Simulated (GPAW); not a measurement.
# Zn (Zinc) (P6_3/mmc) in GPAW: further runs

Aim: see how the results for Zn (Zinc) move with the level of theory and the settings. Levels: LDA, vdW-DF-cx. Tasks: phonons.

Program: GPAW 26.7.0. These are calculated values, not measurements. Logs are shortened: lines on timing, memory, paths and dates and some standing lists are left out, and cuts for length are marked. The log counts tension as positive stress, the text compression.

### 1 Starting point

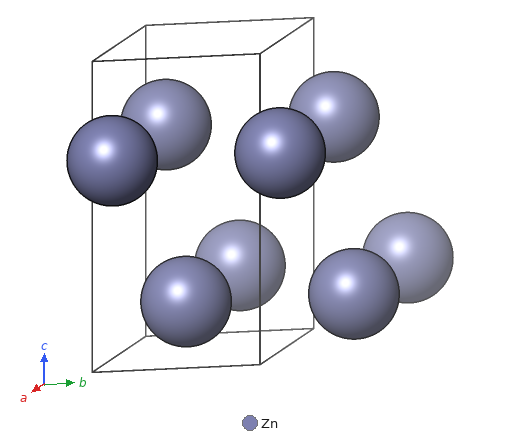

The structure, seen slightly off an axis (zinc blue).

### 2 Phonons, LDA

run.py

```python
import json
import numpy as np
from ase import Atoms
from ase.constraints import FixSymmetry
from ase.io import read, write
from ase.optimize import BFGS
from phonopy import Phonopy
from phonopy.structure.atoms import PhonopyAtoms
from gpaw import GPAW, PW, setup_paths

setup_paths.insert(0, '.')

atoms = read('Zn.xyz')

calc = GPAW(mode=PW(510),
            xc='LDA',
            kpts={'size': (11, 11, 6), 'gamma': True},
            occupations={'name': 'fermi-dirac', 'width': 0.05},
            nbands=21,
            convergence={'density': 1e-06, 'eigenstates': 1e-09},
            maxiter=150,
            txt='gpaw.txt')
atoms.calc = calc
atoms.set_constraint(FixSymmetry(atoms))
BFGS(atoms, trajectory='relax.traj', logfile='-').run(fmax=0.005, steps=40)
atoms.set_constraint()
energy = atoms.get_potential_energy()
forces = atoms.get_forces()
stress = atoms.get_stress()
calc.write('gs.gpw')
write('result.traj', atoms)
print('Cell:', atoms.cell.cellpar().round(4))
print(atoms.get_scaled_positions().round(5))

def force_constants(scale):
    unit = PhonopyAtoms(symbols=atoms.get_chemical_symbols(), cell=atoms.cell[:] * scale**(1 / 3),
                        scaled_positions=atoms.get_scaled_positions())
    ph = Phonopy(unit, supercell_matrix=np.diag([1, 1, 1]), primitive_matrix=np.eye(3), symprec=1e-4)
    ph.generate_displacements(distance=0.01)
    forces = []
    for i, sc in enumerate(ph.supercells_with_displacements):
        a = Atoms(sc.symbols, cell=sc.cell, scaled_positions=sc.scaled_positions, pbc=True)
        c = GPAW(mode=PW(510),
                 xc='LDA',
                 kpts={'size': (11, 11, 6), 'gamma': True},
                 occupations={'name': 'fermi-dirac', 'width': 0.05},
                 nbands=21,
                 convergence={'density': 1e-06, 'eigenstates': 1e-09},
                 maxiter=150,
                 txt=f'disp-{scale:.3f}-{i:02d}.txt')
        a.calc = c
        f = a.get_forces()
        forces.append(f - f.mean(axis=0))
        print(f'displacement {i}: drift', f.mean(axis=0).round(5), flush=True)
    ph.forces = forces
    ph.produce_force_constants()
    ph.symmetrize_force_constants()
    return ph

qpoints = [[0.0, 0.0, 0.0]]
results = {}
for scale in [1.0]:
    ph = force_constants(scale)
    ph.run_qpoints(qpoints)
    nu = ph.qpoints.frequencies * 33.35641  # THz to cm^-1
    results[f'{scale:.3f}'] = nu.tolist()
    for qp, f in zip(qpoints, nu):
        print(scale, np.round(qp, 4), f.round(2))
json.dump(results, open('phonons.json', 'w'))
```

Zn.xyz

```xyz
2
Lattice="2.6700000000 0.0000000000 0.0000000000 -1.3350000000 2.3122878281 0.0000000000 0.0000000000 0.0000000000 4.9660000000" Properties=species:S:1:pos:R:3 pbc="T T T"
Zn     1.3350000001      0.7707626093      3.7245000000
Zn    -0.0000000001      1.5415252188      1.2415000000
```

Potentials or basis: PAW data sets generated in the run's folder for this functional, pw.

Launch:

```console
$ gpaw-setup -f LDA Zn
$ OMP_NUM_THREADS=1 python run.py
```

gpaw.txt:

```text
__  _  _
 | _ |_)|_||  |
 |__||  | ||/\| - 26.7.0

Input parameters:
  mode=PW(ecut=510.0),
  convergence={'density': 1e-06, 'eigenstates': 1e-09},
  kpts=MonkhorstPack(size=(11, 11, 6), gamma=True),
  maxiter=150,
  nbands=21,
  occupations=Occupations(name='fermi-dirac', width=0.05),
  xc=XC(name='LDA')

Diagonalizing LCAO Hamiltonian
Converting LCAO to pw mode

          Zn

        Zn

Atoms  # Å, Bohr magnetons
|   | symbol |        x |        y |        z |    initial magnetic moments |
|---|--------|----------|----------|----------|-----------------------------|
| 0 |     Zn | 1.335000 | 0.770763 | 3.724500 | ( 0.0000,  0.0000,  0.0000) |
| 1 |     Zn | 0.000000 | 1.541525 | 1.241500 | ( 0.0000,  0.0000,  0.0000) |

Unit cell  # Å
| periodic |         x |        y |        z |  lengths |     angles |
|----------|-----------|----------|----------|----------|------------|
|      yes |  2.670000 | 0.000000 | 0.000000 | 2.670000 |  90.000000 |
|      yes | -1.335000 | 2.312288 | 0.000000 | 2.670000 |  90.000000 |
|      yes |  0.000000 | 0.000000 | 4.966000 | 4.966000 | 120.000000 |

Number of symmetries: 12
Symmetry operations  # r_c * U_cc + t_c -> r_c
|    | kind |            matrix            |
|----|------|------------------------------|
|  0 |  σ   |  1, 1, 0,  0,-1, 0,  0, 0, 1 |
|  1 |  S6  |  1, 1, 0, -1, 0, 0,  0, 0,-1 |
|  2 |  E   |  1, 0, 0,  0, 1, 0,  0, 0, 1 |
|  3 |  C2  |  1, 0, 0, -1,-1, 0,  0, 0,-1 |
|  4 |  C2  |  0, 1, 0,  1, 0, 0,  0, 0,-1 |
|  5 |  C3  |  0, 1, 0, -1,-1, 0,  0, 0, 1 |
|  6 |  S6  |  0,-1, 0,  1, 1, 0,  0, 0,-1 |
|  7 |  σ   |  0,-1, 0, -1, 0, 0,  0, 0, 1 |
|  8 |  σ   | -1, 0, 0,  1, 1, 0,  0, 0, 1 |
|  9 |  i   | -1, 0, 0,  0,-1, 0,  0, 0,-1 |
| 10 |  C3  | -1,-1, 0,  1, 0, 0,  0, 0, 1 |
| 11 |  C2  | -1,-1, 0,  0, 1, 0,  0, 0,-1 |

BZ-sampling:
  Number of BZ points: 726
  Number of IBZ points: 84

  Monkhorst-Pack size: [11, 11, 6]
  Monkhorst-Pack shift: [0.0, 0.0, 0.08333333333333333]

K-points  # in reciprocal-cell coordinates
|     |                                coordinates |     weight |
|-----|--------------------------------------------|------------|
|   0 | (  0.00000000,   0.00000000,   0.00000000) | 0.00137741 |
|   1 | (  0.00000000,   0.00000000,   0.16666667) | 0.00275482 |
|   2 | (  0.00000000,   0.00000000,   0.33333333) | 0.00275482 |
|   3 | (  0.00000000,   0.00000000,   0.50000000) | 0.00137741 |
|   4 | (  0.09090909,   0.00000000,  -0.33333333) | 0.00826446 |
|   5 | (  0.09090909,   0.00000000,  -0.16666667) | 0.00826446 |
|   6 | (  0.09090909,   0.00000000,   0.00000000) | 0.00826446 |
|   7 | (  0.09090909,   0.00000000,   0.16666667) | 0.00826446 |
|   8 | (  0.09090909,   0.00000000,   0.33333333) | 0.00826446 |
|   9 | (  0.09090909,   0.00000000,   0.50000000) | 0.00826446 |
| ... |                                            |            |
|  83 | (  0.45454545,   0.45454545,   0.50000000) | 0.00826446 |

Plane wave coefficients: 829
Cutoff: 510.0 eV

Spin-components: 1 (collinear spins)
Bands:           21
Projectors:      12
Spin-degeneracy: 2
Datatype:        complex128

Parallelization:
  kpt:    1
  domain: 1
  band:   1

Density:
  Valence electrons: 24.0
  Components: 1
  Grid points: [14 14 27]
  Charge: 0.0  # |e|

Potential:
  Grid points: [14 14 27]

species:
  Zn:
    name:    Zinc
    Z:       30.0
    valence: 12
    core:    18
    charge:  0.0  # [|e|]
    compensation charges:
      type: gauss
      rc: 0.37  # [Å]
      lmax: 2
    cutoffs:
      filter: 2.14  # [Å]
      core: 2.28  # [Å]
    projectors
    | kind |    occ | energy [eV] | rcut [Å] |
    |------|--------|-------------|----------|
    |   4s |  2.000 |      -6.218 |    1.286 |
    |   4p |  0.000 |      -1.230 |    1.270 |
    |   3d | 10.000 |     -10.426 |    1.180 |
    |    s |        |      20.994 |    1.286 |
    |    p |        |      25.981 |    1.270 |
    |    d |        |      16.786 |    1.180 |

    Using partial waves for Zn as LCAO basis

Reference energy: -97575.803408  # eV

eigensolver:
  PPCG
  Converge bands: occupied
  niter=2

density mixing:
  MSR1-Mixer
  Pratt-step length: 0.05
  Maximum mixing coefficient: 0.75
  Old densities: 10
  SVD Regularization: 0.005
  Good broyden scale: 1.0
  Trust region scale: 1.0
  Backstep threshold: 4.0
  History deletion threshold: 6.0
  Fourier metric: weight=20.0, sigma=0.015

occupation numbers:
  Fermi-Dirac:
    width: 0.0500  # eV

poisson solver:
  ecut: 4080.0  # eV

xc functional:
  name: None

convergence criteria:
- Maximum integral of absolute [dens]ity change: 1e-06 electrons / valence electron
- Maximum integral of absolute [eigenst]ate change: 1e-09 eV^2 / valence electron
- Maximum [total energy] change in last 3 cyles: 0.0005 eV / valence electron
maximum number of iterations: 150

SCF iterations
|iter     | |      energy | eigst |  dens |
|---------|-|-------------|-------|-------|
|iter:   1| |   -4.011350 | +0.14 |       |
|iter:   2| |   -3.952170 | -2.72 | -1.40 |
|iter:   3| |   -3.802560 | -1.74 | -1.44 |
|iter:   4| |   -3.801626 | -3.58 | -1.91 |
|iter:   5| |   -3.801268c| -3.44 | -2.26 |
|iter:   6| |   -3.801295c| -5.48 | -3.64 |
|iter:   7| |   -3.801298c| -6.46 | -3.87 |
|iter:   8| |   -3.801298c| -7.92 | -4.54 |
|iter:   9| |   -3.801298c| -8.58 | -4.96 |
|iter:  10| |   -3.801298c| -9.87c| -5.62 |
|iter:  11| |   -3.801298c|-11.13c| -6.20c|

Converged in 11 steps
Energy contributions relative to reference atoms: (reference = -97575.803408)

Energy contributions:
  Kinetic:          -7.024255
  Coulomb:           9.558986
  Zero:             -0.049873
  External:          0.000000
  Xc:               -6.283865
  Entropy:          -0.004582
  Spinorbit:         0.000000
  ----------------------------
  Free energy:      -3.803589
  Extrapolated:     -3.801298

dipole moment: (-0.000000, -0.000000, -0.000000)  # |e|*Ang

Fermi level: 6.045
Eigenvalues  # (at kpt = [0.000, 0.000, 0.000])
| band index |      eig [eV] | occ [0-2] |
|------------|---------------|-----------|
|          0 |        -4.162 |     2.000 |
|        ... |               |           |
|          5 |        -1.449 |     2.000 |
|          6 |        -1.449 |     2.000 |
|          7 |        -1.125 |     2.000 |
|          8 |        -1.125 |     2.000 |
|          9 |        -0.920 |     2.000 |
|         10 |        -0.920 |     2.000 |
[... 8 lines left out ...]
|         19 |        25.344 |     0.000 |
|         20 |        26.480 |     0.000 |

No gap
No difference between direct/indirect transitions

Forces  # eV/Ang
|        x |       y |        z |
|----------|---------|----------|
| -0.00000 | 0.00000 | -0.00000 |  # Zn   0
|  0.00000 | 0.00000 |  0.00000 |  # Zn   1

Stress tensor  # eV/Ang^3
|        x |        y |        z |
|----------|----------|----------|
| 0.064091 | 0.000000 | 0.000000 |
| 0.000000 | 0.064091 | 0.000000 |
| 0.000000 | 0.000000 | 0.053129 |

# Writing to gs.gpw (mode='')
```

Wall time 2.7 min (1 thread of Arm Neoverse V1, shared host); peak memory 0.34 GiB.

What came out:

```yaml
Free_energy: -3.8036 eV
Pressure_after_relaxing: -9.7 GPa
Band_gap_on_the_k_mesh: none (metal or under the smearing width)
Highest_phonon_frequency_at_Γ: 108 cm⁻¹
```

Final structure:
```
Zn
1.0
     2.67000    0.00000    0.00000
    -1.33500    2.31229    0.00000
     0.00000    0.00000    4.96600
Zn
2
Direct
  0.66667 0.33333 0.75000
  0.33333 0.66667 0.25000
```

Phonon frequencies in cm⁻¹ (negative: imaginary):
```csv
q point,frequencies
"(0.000, 0.000, 0.000)",0 0 0 59 59 108
```

Caveat: the cell is more than 3 GPa from zero pressure, which shifts response properties; the cutoff is short for stress and forces, so pressures can be off by a GPa or more.

(Part 1 of 2 ends here.)
